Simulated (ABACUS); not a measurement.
# Run report: Mg₂Ge, geometry relaxation (part 1 of 2)

- system: Mg₂Ge (3 atoms in the cell)
- method: Kohn-Sham DFT of a periodic cell, PBEsol, PseudoDojo NC SR 0.4.1 PBEsol standard, no spin polarisation (ABACUS 3.10.1)

The structure derives from an entry of the Crystallography Open Database.

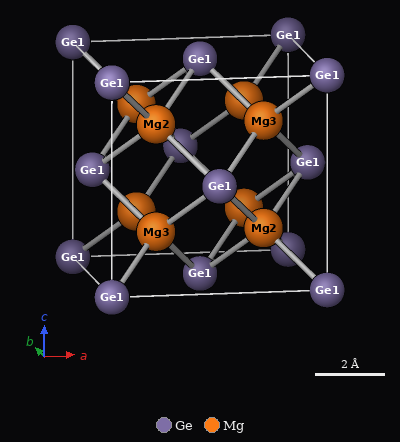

Fig. 1: The input geometry (ball-and-stick view of the cell 4 times as large as that of the calculation, set on its symmetry axes, seen slightly off an axis; atoms are numbered from 1 in the order of the input). Near neighbours in the crystal (not all of them lie inside the picture): Ge has 8 Mg at 2.76 Å; Mg has 4 Ge at 2.76 Å.

Input
```
INPUT_PARAMETERS
suffix              Mg2Ge
calculation         cell-relax
basis_type          pw
pseudo_dir          ./
symmetry            1
dft_functional      pbesol
ecutwfc             84
pseudo_rcut         10
nspin               1
nbands              21
ks_solver           dav
smearing_method     fd
smearing_sigma      0.00367493
scf_thr             1e-08
scf_nmax            100
mixing_type         broyden
mixing_beta         0.7
cal_force           1
cal_stress          1
relax_nmax          60
force_thr_ev        0.01
relax_method        cg
out_stru            1
stress_thr          0.2
kpar                4
```

File STRU
```
ATOMIC_SPECIES
Ge 72.6300 Ge.upf
Mg 24.3050 Mg.upf

LATTICE_CONSTANT
1.8897261246

LATTICE_VECTORS
0.0000000000 3.1890000000 3.1890000000
3.1890000000 0.0000000000 3.1890000000
3.1890000000 3.1890000000 0.0000000000

ATOMIC_POSITIONS
Direct

Ge
0.0
1
0.0000000000 0.0000000000 0.0000000000 1 1 1

Mg
0.0
2
0.7500000000 0.7500000000 0.7500000000 1 1 1
0.2500000000 0.2500000000 0.2500000000 1 1 1
```

File KPT
```
K_POINTS
0
Gamma
6 6 6 0 0 0
```

Run on 4 threads of Intel Xeon (Sapphire Rapids), 16 GiB of memory available, shared host.

Launch command:
```bash
OMP_NUM_THREADS=1 mpirun -np 4 abacus > log
```

The program's output
```
ABACUS v3.10.1

               Atomic-orbital Based Ab-initio Computation at UStc

 ------------------------------------------------------------------------------------

 READING GENERAL INFORMATION
                           global_out_dir = OUT.Mg2Ge/
                           global_in_card = INPUT
                               pseudo_dir = ./
                              orbital_dir =
                                    DSIZE = 4
                                    GSIZE = 1

 READING UNITCELL INFORMATION
                                    ntype = 2
                  lattice constant (Bohr) = 1.88973
              lattice constant (Angstrom) = 1

 READING ATOM TYPE 1
                               atom label = Ge
                      L=0, number of zeta = 1
                      L=1, number of zeta = 1
                      L=2, number of zeta = 1
             number of atom for this type = 1

 READING ATOM TYPE 2
                               atom label = Mg
                      L=0, number of zeta = 1
                      L=1, number of zeta = 1
                      L=2, number of zeta = 1
             number of atom for this type = 2

                        TOTAL ATOM NUMBER = 3
DIRECT COORDINATES
    atom                   x                   y                   z     mag                  vx                  vy                  vz
taud_Ge1            0.0000000000        0.0000000000        0.0000000000  0.0000        0.0000000000        0.0000000000        0.0000000000
taud_Mg1            0.7500000000        0.7500000000        0.7500000000  0.0000        0.0000000000        0.0000000000        0.0000000000
taud_Mg2            0.2500000000        0.2500000000        0.2500000000  0.0000        0.0000000000        0.0000000000        0.0000000000

                          Volume (Bohr^3) = 437.714
                             Volume (A^3) = 64.8624

 Lattice vectors: (Cartesian coordinate: in unit of a_0)
                   +0              +3.189              +3.189
               +3.189                  +0              +3.189
               +3.189              +3.189                  +0
 Reciprocal vectors: (Cartesian coordinate: in unit of 2 pi/a_0)
            -0.156789           +0.156789           +0.156789
            +0.156789           -0.156789           +0.156789
            +0.156789           +0.156789           -0.156789
 The esolver type has been set to : ksdft_pw

                PAO radial cut off (Bohr) = 10

 Read in pseudopotential file is Ge.upf
                     pseudopotential type = NC
          exchange-correlation functional = PBESOL
                 nonlocal core correction = 1
                        valence electrons = 14
                                     lmax = 2
                           number of zeta = 3
                     number of projectors = 6
                           L of projector = 0
                           L of projector = 0
                           L of projector = 1
                           L of projector = 1
                           L of projector = 2
                           L of projector = 2
                PAO radial cut off (Bohr) = 10

 Read in pseudopotential file is Mg.upf
                     pseudopotential type = NC
          exchange-correlation functional = PBESOL
                 nonlocal core correction = 0
                        valence electrons = 10
                                     lmax = 1
                           number of zeta = 3
                     number of projectors = 4
                           L of projector = 0
                           L of projector = 0
                           L of projector = 1
                           L of projector = 1
     initial pseudo atomic orbital number = 19

 SETUP THE ELECTRONS NUMBER
            electron number of element Ge = 14
      total electron number of element Ge = 14
            electron number of element Mg = 10
      total electron number of element Mg = 20
            AUTOSET number of electrons:  = 34
                           occupied bands = 17
                                   NBANDS = 21
                                   NLOCAL = 27

%%%%%%%%%%%%%%%%%%%%%%%%%%%%%%%%%%%%%%%%%%%%%%%%%%%%%%%%%%%%%%%%%%%%%%%%%%%%%%%%%%%%%%%%%%%%%%%%%%%%%%%%%%
 Warning: the number of valence electrons in pseudopotential > 4 for Ge: [Ar] 3d10 4s2 4p2
 Warning: the number of valence electrons in pseudopotential > 2 for Mg: [Ne] 3s2
 Pseudopotentials with additional electrons can yield (more) accurate outcomes, but may be less efficient.
 If you're confident that your chosen pseudopotential is appropriate, you can safely ignore this warning.
%%%%%%%%%%%%%%%%%%%%%%%%%%%%%%%%%%%%%%%%%%%%%%%%%%%%%%%%%%%%%%%%%%%%%%%%%%%%%%%%%%%%%%%%%%%%%%%%%%%%%%%%%%

 SETUP THE PLANE WAVE BASIS
 energy cutoff for charge/potential (unit:Ry) = 336
            fft grid for charge/potential = [ 50, 50, 50 ]
                        fft grid division = [ 1, 1, 1 ]
        big fft grid for charge/potential = [ 50, 50, 50 ]
                                     nbxx = 125000
                                     nrxx = 125000

 SETUP PLANE WAVES FOR CHARGE/POTENTIAL
                    number of plane waves = 45671
                         number of sticks = 1675

 PARALLEL PW FOR CHARGE/POTENTIAL
     PROC   COLUMNS(POT)             PW
        1           1675          45671
 --------------- sum -------------------
        1           1675          45671
                            number of |g| = 416
                                  max |g| = 30.3843
                                  min |g| = 0

----------- Double Check Mixing Parameters Begin ------------
mixing_type: broyden
mixing_beta: 0.7
mixing_gg0: 1
mixing_gg0_min: 0.1
mixing_ndim: 8
----------- Double Check Mixing Parameters End ------------

 LATTICE VECTORS: (CARTESIAN COORDINATE: IN UNIT OF A0)
                   +0              +3.189              +3.189
               +3.189                  +0              +3.189
               +3.189              +3.189                  +0
                       right hand lattice = 1
                                   NORM_A = 4.50993
                                   NORM_B = 4.50993
                                   NORM_C = 4.50993
                           ALPHA (DEGREE) = 60
                           BETA  (DEGREE) = 60
                           GAMMA (DEGREE) = 60

 The lattice vectors have been changed (STRU_SIMPLE.cif)

(for optimal symmetric configuration:)
                             BRAVAIS TYPE = 3
                     BRAVAIS LATTICE NAME = 03. Cubic F (face-centered)
                                    ibrav = 3
                                    IBRAV = 3
                                  BRAVAIS = FACE CENTERED CUBIC
                       LATTICE CONSTANT A = 6.378
Original cell was already a primitive cell.
                        ROTATION MATRICES = 48
              PURE POINT GROUP OPERATIONS = 48
                   SPACE GROUP OPERATIONS = 48
                              POINT GROUP = O_h
               POINT GROUP IN SPACE GROUP = O_h

 SETUP K-POINTS
                                    nspin = 1
                   Input type of k points = Monkhorst-Pack(Gamma)
                                   nkstot = 216
                       right hand lattice = 1
(for reciprocal lattice: )
                             BRAVAIS TYPE = 2
                     BRAVAIS LATTICE NAME = 02. Cubic I (body-centered)
                                    ibrav = 2
                       right hand lattice = 1
(for k-lattice: )
                             BRAVAIS TYPE = 2
                     BRAVAIS LATTICE NAME = 02. Cubic I (body-centered)
                                    ibrav = 2
                       right hand lattice = 1
                        ROTATION MATRICES = 48
                               nkstot_ibz = 16
K-POINTS REDUCTION ACCORDING TO SYMMETRY
     IBZ    DIRECT_X    DIRECT_Y    DIRECT_Z  WEIGHT  ibz2bz
       1  0.00000000  0.00000000  0.00000000  0.0046       0
       2  0.16666667  0.16666667  0.16666667  0.0370       1
       3  0.33333333  0.33333333  0.33333333  0.0370       2
       4  0.50000000  0.50000000  0.50000000  0.0185       3
       5  0.16666667  0.16666667  0.00000000  0.0278       7
       6  0.33333333  0.33333333  0.16666667  0.1111       8
       7  0.50000000  0.50000000  0.33333333  0.1111       9
       8  0.50000000  0.33333333  0.33333333  0.1111      10
       9  0.33333333  0.16666667  0.16666667  0.0556      11
      10  0.33333333  0.33333333  0.00000000  0.0278      14
      11  0.50000000  0.50000000  0.16666667  0.1111      15
      12 -0.33333333  0.33333333  0.33333333  0.0556      16
      13  0.50000000  0.50000000  0.00000000  0.0139      21
      14  0.50000000  0.33333333  0.16666667  0.1111      51
      15  0.50000000  0.33333333 -0.33333333  0.1111      52
      16  0.50000000  0.33333333 -0.16666667  0.0556      58

                               nkstot now = 16
[... K-POINTS DIRECT COORDINATES: 16 rows ...]

           k-point number in this process = 4
       minimum distributed K point number = 4
[... stars of the k points ...]

[... K-POINTS CARTESIAN COORDINATES: 4 rows ...]

[... K-POINTS DIRECT COORDINATES: 4 rows ...]

 SETUP PLANE WAVES FOR WAVE FUNCTIONS
     energy cutoff for wavefunc (unit:Ry) = 84
              fft grid for wave functions = [ 50, 50, 50 ]
                    number of plane waves = 6615
                         number of sticks = 463

 PARALLEL PW FOR WAVE FUNCTIONS
     PROC   COLUMNS(POT)             PW
        1            463           6615
 --------------- sum -------------------
        1            463           6615

 SETUP NONLOCAL PSEUDOPOTENTIALS IN PLANE WAVE BASIS
 Ge non-local projectors:
 projector 1 L=0
 projector 2 L=0
 projector 3 L=1
 projector 4 L=1
 projector 5 L=2
 projector 6 L=2
 Mg non-local projectors:
 projector 1 L=0
 projector 2 L=0
 projector 3 L=1
 projector 4 L=1
      TOTAL NUMBER OF NONLOCAL PROJECTORS = 34

 Init Non-Local PseudoPotential table :
 Init Non-Local-Pseudopotential done.

                                     npwx = 5769

 Make real space PAO into reciprocal space.
       max mesh points in Pseudopotential = 1001
     dq(describe PAO in reciprocal space) = 0.01
                                    max q = 1841

 number of pseudo atomic orbitals for Ge is 3
WARNING: norm of atomic wavefunction # 3 of atomic type Ge is 0.99981, renormalized

 number of pseudo atomic orbitals for Mg is 3
WARNING: norm of atomic wavefunction # 3 of atomic type Mg is 0.999803, renormalized

 -------------------------------------------
 STEP OF RELAXATION : 1
 -------------------------------------------
                                 init_chg = atomic

 PW ALGORITHM --------------- ION=   1  ELEC=   1--------------------------------

 Notice: Threshold on eigenvalues was too large.
 hsover_error=0.34 > DRHO=0.111984
 Origin diag ethr = 0.01
 New diag ethr = 0.000329366

 Density error is 0.11342631568
                          Error Threshold = 0.000329365983755
----------------------------------------------------------
     Energy           Rydberg                 eV
----------------------------------------------------------
 E_KohnSham     -415.6670778101      -5655.4407292264
 E_Harris       -415.0401719024      -5646.9112367728
 E_Fermi        0.5052326821         6.8740432923
----------------------------------------------------------

 PW ALGORITHM --------------- ION=   1  ELEC=   2--------------------------------

 Density error is 0.00389059083773
                          Error Threshold = 0.000333606810822
----------------------------------------------------------
     Energy           Rydberg                 eV
----------------------------------------------------------
 E_KohnSham     -415.6854233158      -5655.6903326363
 E_Harris       -416.2845984286      -5663.8425282704
 E_Fermi        0.5294800372         7.2039454827
----------------------------------------------------------
```
